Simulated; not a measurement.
System: PbSe, space group I4/mmm (No. 139), 4 atoms in the primitive cell, relaxed with r2SCAN+rVV10; a = 4.347 Å, c = 13.077 Å (tetragonal axes). Starting point: r2SCAN, built-in PAW set, no spin polarisation, no spin-orbit coupling, 4×4×4 k mesh, 500 eV cutoff, fixed occupations. Many-body step: G0W0 with empty bands 200, screening cutoff 80 eV and frequency treatment contour deformation.

In r2SCAN the smallest gap over these k points is 0.83 eV, with direct gaps of 1.67 eV at N, 1.99 eV at Z and 4.27 eV at Γ.

Question: What does G0W0 give?

Answer: Over the k points that were corrected, the smallest gap goes from 0.83 eV in r2SCAN (Γ to Z) to 0.92 eV in G0W0 (Γ to Z), a change of +0.09 eV (+10 %). Counted from the valence top, the lowest empty level moves by +0.16 eV at N, +0.09 eV at Z and +0.32 eV at Γ; over the 14 points that were corrected the shifts run from +0.09 to +0.32 eV: a spread of 0.23 eV on a mean of 0.19 eV, so one scissor shift doesn't describe this level. Only two empty levels a point were corrected, so a higher one could drop under them. The top filled level also moves against the valence top, by −0.16 eV at P. Down to 2.5 eV under the top, the filled levels drop by about 0.05 eV more for each eV of depth, so the valence band is stretched by about 5 %.

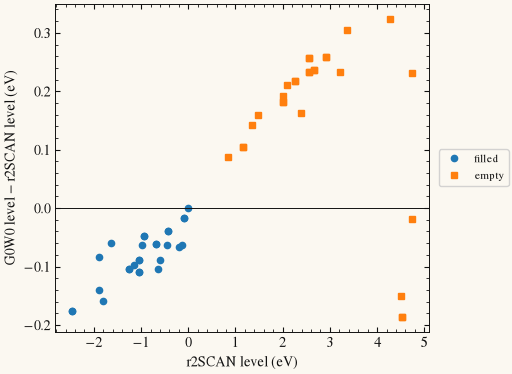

Change of each level from r2SCAN to G0W0 against its r2SCAN energy, both sets counted from their own valence top.

| k point | r2SCAN direct gap (eV) | G0W0 direct gap (eV) |
| --- | --- | --- |
| N | 1.67 | 1.89 |
| Z | 1.99 | 2.18 |
| Γ | 4.27 | 4.59 |

Spin-orbit coupling is left out, which matters for Pb and Se. The k mesh is thin for GW. The PAW data sets were made with another functional. The usual form of PbSe is rocksalt. Bands, cutoffs and mesh are finite, so these values aren't at the basis limit.

Time and hardware: the run behind this (4 atoms in its input) needed 13 min of wall time on 2 threads of Arm Neoverse N1, with a peak memory of 1.2 GiB. Command: `dft run input.yaml --threads 2 --pin off --max-ram 3686MiB --backend cpu --events-out ev --progress --plain --runs-dir out`. The host was shared, so the time is rough. The program was a development build.
